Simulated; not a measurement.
**CsHgF$_{3}$: one change and its effect**

System: CsHgF$_{3}$ (5 atoms in the cell).
Method of run 1: DFT, r2SCAN, plane waves, PAW, no spin polarisation.

The structure derives from an entry of the Crystallography Open Database. The geometry comes from this level: r2SCAN. Text and figures count atoms from 1; the logs count them from 0 in places.

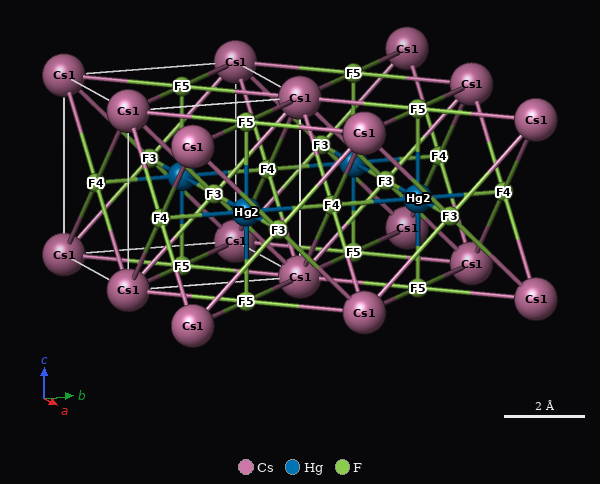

The structure (ball-and-stick view of the cell of the calculation, repeated 2 × 2 × 1, seen slightly off an axis; atoms are numbered from 1 in the order of the input). An atom can appear more than once, as a periodic image.

Input file, run 1:
```yaml
crystal:
  lattice:
    - [4.5853702021, 0.0, 0.0]
    - [0.0, 4.5853702021, 0.0]
    - [0.0, 0.0, 4.5853702021]
  atoms:
    - { symbol: Cs, position: [0.0, 0.0, 0.0] }
    - { symbol: Hg, position: [0.5, 0.5, 0.5] }
    - { symbol: F, position: [0.0, 0.5, 0.5] }
    - { symbol: F, position: [0.5, 0.0, 0.5] }
    - { symbol: F, position: [0.5, 0.5, 0.0] }
kpoints:
  mp_grid: { grid: [6, 6, 6] }
  band_path:
    path: [[0.0, 0.0, 0.0], [0.0, 0.5, 0.0], [0.5, 0.5, 0.0], [0.5, 0.5, 0.5]]
    npoints: 1
hamiltonian:
  xc: r2scan
scf:
  occupations: { method: fixed }
  n_extra_bands: 5
output:
  forces: true
  stress: true
  eigenvalues: true
```

Launched with:
```bash
dft run input.yaml --threads 2 --pin off --max-ram 3686MiB --backend cpu --events-out ev --progress --plain --runs-dir out
```

Hardware: 2 threads of Arm Neoverse V1, 24 GiB of memory available, shared host.

Output, shortened to warnings, some set-up lines, iterations and results (run 1):
```
Basis set: ecut = 500 eV, 2469 PW (Γ), exchange–correlation on 144×144×144 points (64 copies of the dense FFT grid, shifted against one another)
Symmetry: 48 space group operations
k-points: 20 of 216
Initial density: superposition of atomic densities (neutral atoms: chi_scale 0, normalization atom), corrected by the library's trained network
[...]
SCF iter   1: F=—  HF=-21945.278175 eV  |F-HF|=—  |Δ(HF+E_count)|=         —  Δρ=1.01e-2  dr2=7.86e-2  dr2_τ=1.32e-1  ethr=1.77e-3  ⟨swp⟩=5.0  Hψ=2153  notcnv=0  defer=56
SCF iter   2: F=—  HF=-21945.328396 eV  |F-HF|=—  |Δ(HF+E_count)|=   5.02e-2  Δρ=4.56e-3  dr2=9.19e-3  dr2_τ=2.46e-3  ethr=1.57e-4  ⟨swp⟩=2.2  Hψ=1241  notcnv=0  defer=46
SCF iter   3: F=—  HF=-21945.327466 eV  |F-HF|=—  |Δ(HF+E_count)|=   9.30e-4  Δρ=1.77e-3  dr2=2.09e-3  dr2_τ=3.05e-4  ethr=1.84e-5  ⟨swp⟩=3.3  Hψ=976  notcnv=0  defer=56
SCF iter   4: F=—  HF=-21945.327039 eV  |F-HF|=—  |Δ(HF+E_count)|=   4.27e-4  Δρ=3.58e-4  dr2=6.17e-5  dr2_τ=1.75e-5  ethr=4.18e-6  ⟨swp⟩=2.1  Hψ=969  notcnv=0  defer=55
SCF iter   5: F=—  HF=-21945.327061 eV  |F-HF|=—  |Δ(HF+E_count)|=   2.22e-5  Δρ=7.94e-5  dr2=4.45e-6  dr2_τ=7.62e-7  ethr=1.23e-7  ⟨swp⟩=2.1  Hψ=924  notcnv=0  defer=53
SCF iter   6: F=—  HF=-21945.327065 eV  |F-HF|=—  |Δ(HF+E_count)|=   4.42e-6  Δρ=1.24e-5  dr2=1.14e-7  dr2_τ=1.47e-8  ethr=8.90e-9  ⟨swp⟩=2.0  Hψ=945  notcnv=0  defer=53
SCF iter   7: F=-21945.327065 eV  HF=-21945.327065 eV  |F-HF|=2.48e-9  |Δ(HF+E_count)|=   1.64e-7  Δρ=2.02e-6  dr2=2.65e-9  dr2_τ=4.48e-10  ethr=2.00e-10  ⟨swp⟩=10.6  Hψ=3085 …
SCF 1 converged in 7 iterations: F = -21945.327065 eV  dr2 = 2.65e-9
NSCF: frozen V_eff on 4 k-points
SCF converged after 7 iterations
Free energy (F): -21945.327065 eV
Harris-Foulkes:  -21945.327065 eV  (|F-HF|=2.48e-9)
Internal energy: -21945.327065 eV  (E = F + TS)
E sigma→0 (E₀):  -21945.327065 eV
Fermi energy:    5.154495 eV
--- Per-component energies (eV) ---
  E_band       = -650.452395
  E_kinetic    = 1367.455531
  E_local      = -5796.430161  (includes V_loc(G=0)·N_el)
  E_nonlocal   = 327.204793
  E_hartree    = 2429.696166
  E_xc         = -606.928267
  E_vxc        = -772.999026  (∫ρ·V_xc dr)
  E_paw        = -15673.881575  (= ΣΔE_a)
  E_vpaw       = -686.694384  (= ΣTr[D̂ρ^β])
  E_aug_tail   = 0.003637  (compensation charges beyond the density's cutoff)
  E_vtau       = 51.614380  (kinetic-family band-sum trace: ∫τ·v_τ [+ j·A + Jᵃ·Aᵃ] dr)
  E_ewald      = -3992.253967
  E_core_change = -0.193223  (= ΣΔE_core)
  E_smearing   = -0.000000  (= −TS)
  E_closure    = -0.000000  (closes the sum)
  Σ components = -21945.327065   (vs F -21945.327065, Δ=0.00e0)
--- Forces (eV/Å), atoms counted from 1 ---
  atom   1  Cs    -0.00000000    -0.00000000    -0.00000000
  atom   2  Hg    -0.00000000     0.00000000    -0.00000000
  atom   3  F      0.00000000    -0.00000000     0.00000000
  atom   4  F      0.00000000    -0.00000000     0.00000000
  atom   5  F     -0.00000000    -0.00000000    -0.00000000
  max |Σ_I F_I| component: 2.10e-29 eV/Å
--- Stress (GPa, compression-positive) ---
        0.017219      -0.000000       0.000000
       -0.000000       0.017219       0.000000
        0.000000       0.000000       0.017219
  P = ⅓ Tr σ = 0.0172 GPa (0.172 kbar)
```

Run 2 used a changed input.

The two runs side by side:

| quantity | run 1 | run 2 |
| --- | --- | --- |
| outcome | converged | converged |
| free energy per atom (eV) | −4389.0654 | −4382.1719 |
| gap on the mesh (eV) | 1.23 | 0.67 |
| pressure (GPa) | 0.02 | 2.96 |
| largest force (eV/Å) | 0.000 | 0.000 |
| SCF iterations | 7 | 7 |
| irreducible k-points | 20 | 20 |
| plane waves at Γ | 2469 | 1863 |
| wall time (shared host) | 6.3 s | 2.4 s |

Which change of the input explains these differences?

The change (lines with − go, lines with + come):
```diff
-  xc: r2scan
+  xc: pbe
```

The total energies belong to different methods, so their difference says nothing on which is more stable or more accurate. The gap on the mesh goes from 1.23 to 0.67 eV. The pressure goes from 0.02 to 2.96 GPa. The functional changes from r2SCAN to PBE. The number of SCF iterations is the same. The default cutoff goes from 500 to 420 eV with the change. The plane waves at Γ go from 2469 to 1863. On the same kind of shared host run 2 took about 0.38 times as long.

Output, shortened to warnings, some set-up lines, iterations and results (run 2):
```
Basis set: ecut = 420 eV, 1863 PW (Γ), exchange–correlation on 64×64×64 points (8 copies of the dense FFT grid, shifted against one another)
Symmetry: 48 space group operations
k-points: 20 of 216
Initial density: superposition of atomic densities (neutral atoms: chi_scale 0, normalization atom), corrected by the library's trained network
[...]
SCF iter   1: F=—  HF=-21910.856644 eV  |F-HF|=—  |Δ(HF+E_count)|=         —  Δρ=5.96e-4  dr2=1.53e-4  ethr=1.77e-3  ⟨swp⟩=4.8  Hψ=2111  notcnv=0  defer=49
SCF iter   2: F=—  HF=-21910.859144 eV  |F-HF|=—  |Δ(HF+E_count)|=   2.50e-3  Δρ=4.64e-4  dr2=1.05e-4  ethr=3.05e-7  ⟨swp⟩=3.0  Hψ=1500  notcnv=0  defer=53
SCF iter   3: F=—  HF=-21910.859185 eV  |F-HF|=—  |Δ(HF+E_count)|=   4.11e-5  Δρ=2.21e-4  dr2=1.67e-5  ethr=2.10e-7  ⟨swp⟩=2.0  Hψ=734  notcnv=0  defer=45
SCF iter   4: F=—  HF=-21910.859297 eV  |F-HF|=—  |Δ(HF+E_count)|=   1.13e-4  Δρ=1.16e-4  dr2=8.74e-6  ethr=3.34e-8  ⟨swp⟩=2.0  Hψ=1036  notcnv=0  defer=52
SCF iter   5: F=—  HF=-21910.859296 eV  |F-HF|=—  |Δ(HF+E_count)|=   1.25e-6  Δρ=5.37e-5  dr2=2.07e-6  ethr=1.75e-8  ⟨swp⟩=2.4  Hψ=959  notcnv=0  defer=54
SCF iter   6: F=—  HF=-21910.859296 eV  |F-HF|=—  |Δ(HF+E_count)|=   3.76e-7  Δρ=2.03e-5  dr2=2.96e-7  ethr=4.14e-9  ⟨swp⟩=2.1  Hψ=754  notcnv=0  defer=53
SCF iter   7: F=-21910.859296 eV  HF=-21910.859296 eV  |F-HF|=1.43e-8  |Δ(HF+E_count)|=   6.75e-8  Δρ=5.14e-6  dr2=1.91e-8  ethr=2.00e-10  ⟨swp⟩=9.8  Hψ=2800  notcnv=0
SCF 1 converged in 7 iterations: F = -21910.859296 eV  dr2 = 1.91e-8
NSCF: frozen V_eff on 4 k-points
SCF converged after 7 iterations
Free energy (F): -21910.859296 eV
Harris-Foulkes:  -21910.859296 eV  (|F-HF|=1.43e-8)
Internal energy: -21910.859296 eV  (E = F + TS)
E sigma→0 (E₀):  -21910.859296 eV
Fermi energy:    5.576435 eV
--- Per-component energies (eV) ---
  E_band       = -603.922188
  E_kinetic    = 1363.392567
  E_local      = -5785.570126  (includes V_loc(G=0)·N_el)
  E_nonlocal   = 327.635674
  E_hartree    = 2421.544547
  E_xc         = -633.001094
  E_vxc        = -694.005361  (∫ρ·V_xc dr)
  E_paw        = -15612.614190  (= ΣΔE_a)
  E_vpaw       = -658.467157  (= ΣTr[D̂ρ^β])
  E_aug_tail   = 0.007293  (compensation charges beyond the density's cutoff)
  E_ewald      = -3992.253967
  E_smearing   = -0.000000  (= −TS)
  E_closure    = 0.000000  (closes the sum)
  Σ components = -21910.859296   (vs F -21910.859296, Δ=0.00e0)
--- Forces (eV/Å), atoms counted from 1 ---
  atom   1  Cs    -0.00000000     0.00000000    -0.00000000
  atom   2  Hg     0.00000000     0.00000000     0.00000000
  atom   3  F      0.00000000    -0.00000000    -0.00000000
  atom   4  F      0.00000000    -0.00000000     0.00000000
  atom   5  F      0.00000000    -0.00000000     0.00000000
  max |Σ_I F_I| component: 7.51e-29 eV/Å
--- Stress (GPa, compression-positive) ---
        2.955617       0.000000       0.000000
        0.000000       2.955617       0.000000
        0.000000       0.000000       2.955617
  P = ⅓ Tr σ = 2.9556 GPa (29.556 kbar)
```

For both runs: Spin–orbit coupling is left out, which matters for Hg.
